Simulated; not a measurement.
## TiO₂: geometry relaxation (part 4 of 4)

The same run, continued: TiO₂ (slab, 36 atoms in the cell); DFT PBE+D3(BJ), scalar-relativistic, plane waves, PAW, no spin polarisation; cutoff 420 eV, 4×5×1 k-mesh, Gaussian smearing of 0.05 eV. The structure derives from an entry of the Crystallography Open Database. The input holds or restrains some coordinates.

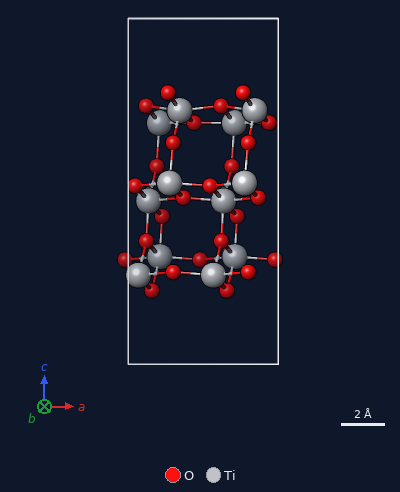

**Figure 1.** The geometry at step 9 of the log (ball-and-stick view of the cell of the calculation, with the vacuum cut short, along the b axis).

## Key numbers

| quantity | value |
| --- | --- |
| outcome | converged under the restraints of the input |
| electrons treated | 288 |
| free energy | −43667.3854 eV |
| vacuum level above the Fermi level, top face | 6.29 eV |
| vacuum level above the Fermi level, bottom face | 5.70 eV |
| Fermi energy | −0.231 eV |
| gap on the k-point mesh | 2.00 eV |
| final volume | 1028.80 Å³ |
| vacuum level above the Fermi level (upper face) | 6.29 eV |
| largest force (length of the vector) at the end, held atoms and coordinates included | 4.184 eV/Å |
| hardware | 8 threads of Arm Neoverse N1, 98 GiB of memory available, shared host |
| wall time | 13 min (CPU time 1.7 h) |
| peak memory | 6.5 GiB |

## Remarks

The program warns: the exchange-correlation potential is rough where the density is thin.
